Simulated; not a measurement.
**EuZr$_{5}$Si$_{6}$O$_{24}$ (cell charge −2, with a compensating background) (cell with a defect): density, localisation and related maps**

```xyz
36
Lattice="0.0000 6.6775 0.0000 6.6775 0.0000 0.0000 -3.3388 -3.3388 -9.0352" Properties=species:S:1:pos:R:3 pbc="T T T"
Eu    0.0001    6.6775    0.0000
Zr    3.3387    3.3387   -3.0186
Zr    0.0002    0.0002   -6.0165
Zr    0.0000    3.3388   -4.5177
Zr    3.3389    0.0000   -7.5617
Zr    3.3388    0.0001   -1.4733
Si    0.0000    0.0000   -3.0442
Si    3.3388    3.3386   -5.9911
Si    3.3387    3.3388    0.0000
Si    3.3390    0.0000   -4.5176
Si    0.0001    3.3388   -7.5298
Si   -0.0003    3.3387   -1.5055
O     3.2922    2.0120   -6.9076
O     3.2590    2.1318   -1.1011
O    -0.0390   -1.2343   -4.1323
O     4.5948    0.0401   -5.5654
O     1.1379   -3.1017   -8.6240
O     1.2164    3.4374   -2.6091
O     2.0831   -0.0397   -5.5655
O    -1.1377    3.1021   -8.6240
O     5.4606    3.2394   -2.6093
O     0.0390    1.2343   -4.1323
O     3.3858   -2.0122   -6.9075
O     3.4177    4.5457   -1.1013
O     2.1045    3.3776   -4.9030
O    -1.2070    0.0789   -7.9340
O     5.3507    0.0466   -2.1277
O     3.2993    1.2558   -3.4695
O    -0.0993   -2.1221   -6.4259
O     6.4420    4.4768   -0.4112
O     3.3789   -1.2560   -3.4699
O     0.0994    2.1223   -6.4259
O     0.2346    2.2008   -0.4109
O     1.3267   -0.0467   -2.1279
O     4.5732    3.2996   -4.9030
O     1.2070   -0.0787   -7.9342
```

The SCF solution may not be the lowest one; Hubbard U of 6 eV on Eu f only; spin-polarised.

These are results of an electronic-structure code, DFT PBE+U, scalar-relativistic, plane waves, PAW, not measurements.

Core electrons are frozen (PAW), and the valence fields are smoothed inside the atomic spheres.

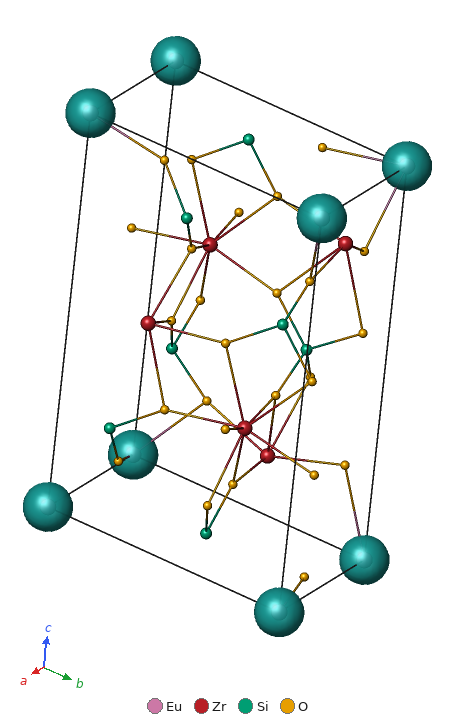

Figure 1. Isosurface of the magnetisation density (up minus down) at +1.5 e/Å³ (teal), seen slightly off an axis. Sticks mark near contacts.

Q: Describe the spin distribution.

A: The spin density sits on Eu: +6.6 μB in one cell of 36 atoms: a single local moment. The cell of the calculation (36 atoms) carries 7.0 μB of net spin moment.

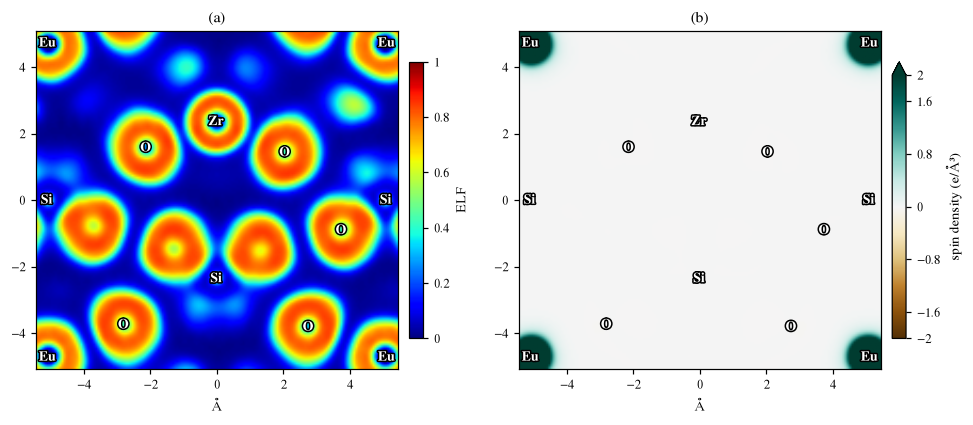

Figure 2. (a) electron localisation function; (b) magnetisation density (up minus down) on the (110) plane of the calculation cell.

Q: Interpret the plot.

A: The plane passes through Eu, Zr, Si and O nuclei. Atoms just off the plane (O, 0.3 Å away) can leave unmarked features too. Si–O (1.64 Å): the ELF peaks at about 0.85 between the atoms (a polar covalent bond). Zr–O (2.27 Å): the ELF peaks at about 0.85 in the valence shell of O, 0.7 Å from its nucleus, and drops to about 0.15 between the two atoms: no localised pair shows between them. The features right at Eu and Zr lie inside the PAW spheres, where the map follows smoothed inner orbitals and isn't to be read closely.

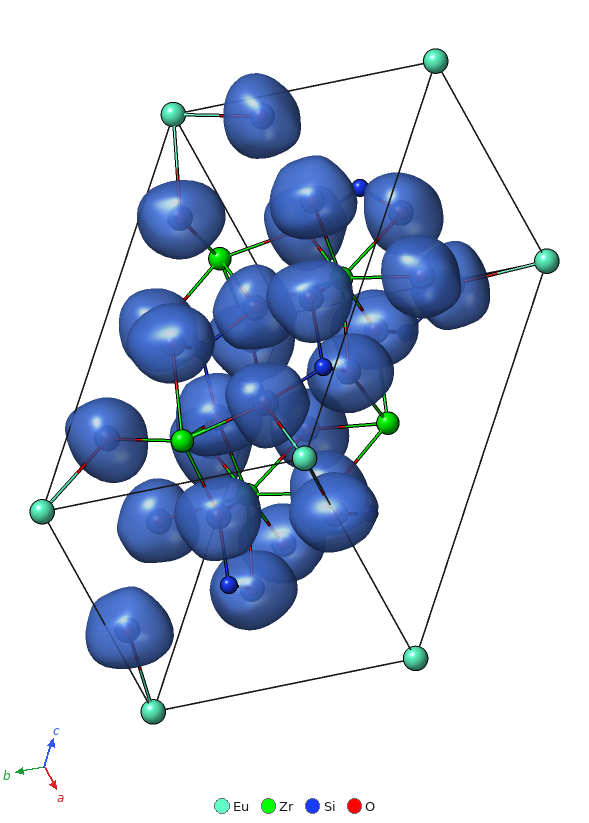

Figure 3. Isosurface of the electron localisation function at 0.6 (blue), seen at an oblique angle. Only the valence region is drawn (cores and ρ < 0.01 e/Å³ removed). Sticks mark near contacts.

Q: What do the ELF domains correspond to?

A: The surface consists of 24 regions on O in which the atom's valence shell and bonds are merged, counted in one cell of 36 atoms. Any copies at cell faces, edges or corners count once. Along the contacts the grid gives the following. Si–O (1.60 Å): the ELF peaks at about 0.85 between the atoms, as expected for a short, strongly polar bond. Zr–O (2.12 Å): the ELF peaks at about 0.85 in the valence shell of O, 0.6 Å from its nucleus, and drops to about 0.20 between the two atoms; no localised pair shows between them.

A run of the PBE+U relaxation behind this (36 atoms in its input) needed 14 min (wall time) on 8 threads of Arm Neoverse V1, with a peak memory of 4.7 GiB. Command: `dft run input.yaml --threads 8 --pin off --max-ram 16384MiB --backend cpu --events-out ev --progress --plain --runs-dir out`. The host was shared, so the time is rough. The program was a development build.
